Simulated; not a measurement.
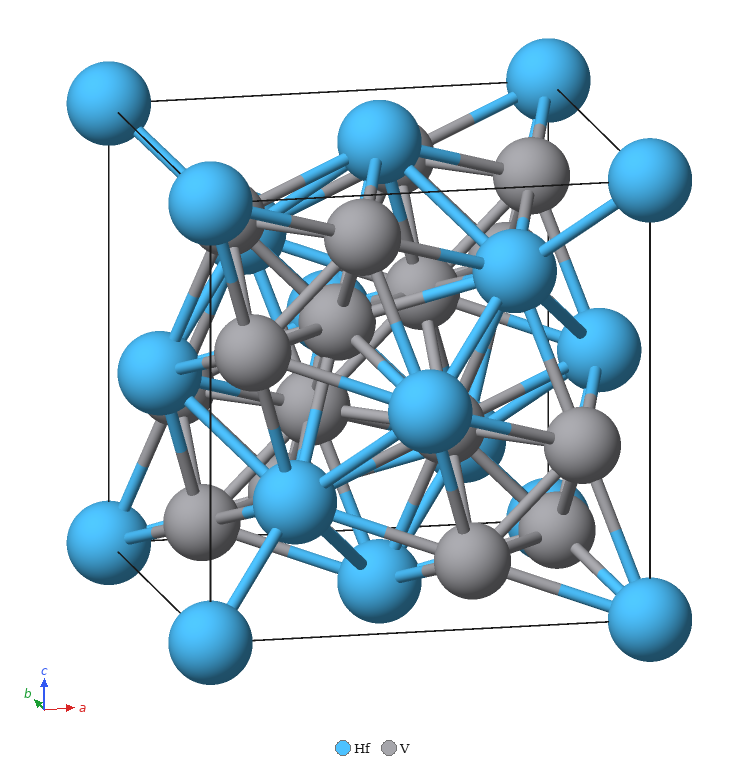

A ball-and-stick rendering, viewed slightly off an axis. The conventional unit cell is drawn as a box. Cell: a = 7.22 Å, b = 7.22 Å, c = 7.22 Å, α = 90.00°, β = 90.00°, γ = 90.00°.

Its origin is a structure as deposited in the Crystallography Open Database. Earlier steps of the study, as a rule a relaxation of our own, may have changed the cell and positions, so they can lie some per cent off the listed ones. It went into a calculation with the program.

Q: Summary of the structure:

A: The formula is HfV₂. The lattice is face-centred cubic and the space group Fd-3m (No. 227). In terms of structure types, this is cubic Laves phase (C15, MgCu₂ type). The cell has 24 atoms, namely 8 Hf, 16 V. About every Hf there are twelve V and four Hf (about 3.0 Å to V, 3.1 Å to Hf). V is linked to six Hf and six V (about 3.0 Å to Hf, 2.6 Å to V). The bonds build a three-dimensional framework.

All computed values are from DFT PBEsol, scalar-relativistic, plane waves, PAW. Settings: plane-wave cutoff 420 eV, k-points about 0.19 Å⁻¹ apart, Gaussian smearing of 0.1 eV, no spin polarisation.

Q: What does the calculation say: metal or gapped?

A: No gap: in this calculation bands cross the Fermi level.

Q: How charged are the atoms, by the Bader scheme?

A: Hf +0.69 e; V -0.35 e.

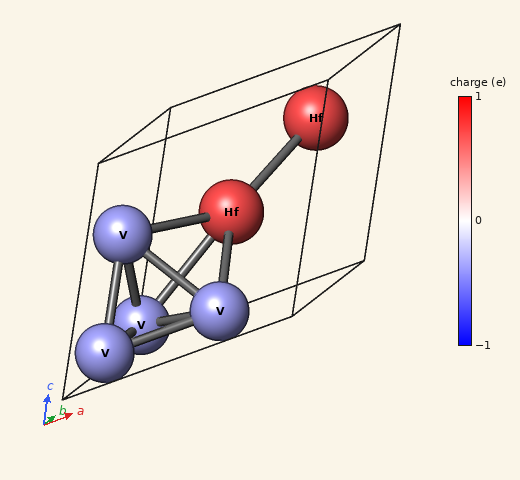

The atoms coloured by those charges. The run's cell of 6 atoms is drawn, so axes and origin can differ from the first picture.

Q: Is the structure relaxed at this level of theory?

A: Yes. All forces vanish to within 0.01 eV/Å. The pressure is 0.0 GPa, close to zero.

A run of the PBEsol single point behind this (6 atoms in its input) needed 68 s on one thread of Arm Neoverse V1, with a peak memory of 0.57 GiB. Command: `dft run input.yaml --threads 1 --pin off --max-ram 2560MiB --backend cpu --events-out ev --progress --plain --runs-dir out`. The host was shared with other jobs. The program was a development build.
